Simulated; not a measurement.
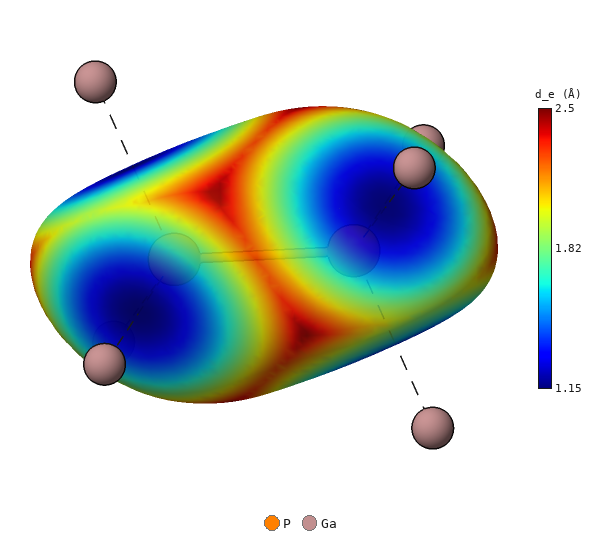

Hirshfeld surface computed for one P2 unit (covalently bonded non-metal atoms) in GaP (R-3m), coloured by d_e. Dashed lines lead to the closest neighbours outside.

The surface is where the fragment's share of the procrystal density (the sum of the densities of spherically averaged neutral Hartree-Fock atoms) equals one half. d_i and d_e are the distances from the surface to the nearest nucleus inside and outside.

Source of the atomic positions: the geometry relaxed with DFT PBE, scalar-relativistic, plane waves, PAW.

```
CELL_PARAMETERS angstrom
3.88456 0.00000 0.00000
-1.94228 3.36413 0.00000
0.00000 0.00000 19.30514
ATOMIC_POSITIONS crystal
Ga 0.66667 0.33333 0.76892
Ga 0.66667 0.33333 0.89775
P 0.33333 0.66667 0.72417
P 0.00000 0.00000 0.94249
Ga 0.33333 0.66667 0.10225
Ga 0.33333 0.66667 0.23108
P 0.00000 0.00000 0.05751
P 0.66667 0.33333 0.27583
Ga 0.00000 0.00000 0.43558
Ga 0.00000 0.00000 0.56442
P 0.66667 0.33333 0.39084
P 0.33333 0.66667 0.60916
```

What is the shortest distance from the fragment to an atom outside it?

Answer. P–Ga, 2.40 Å.

How is the surface shared among contacts (nearest atom inside ··· nearest atom outside)?

Answer. P···Ga 100 %. The surface faces 6 neighbours with more than 2 % of its area each: 6 Ga.

Give the size and shape of the surface.

Answer. It encloses about 33.9 Å³, has an area of about 55 Å² and a globularity of 0.93 (1 for a sphere).

Cost: a run of the PBE cell relaxation behind this (4 atoms in its input) took 46 s on one thread of Arm Neoverse V1. The command was `dft run input.yaml --threads 1 --pin off --max-ram 2560MiB --backend cpu --events-out ev --progress --plain --runs-dir out`. The host was shared with other jobs. The program was a development build.
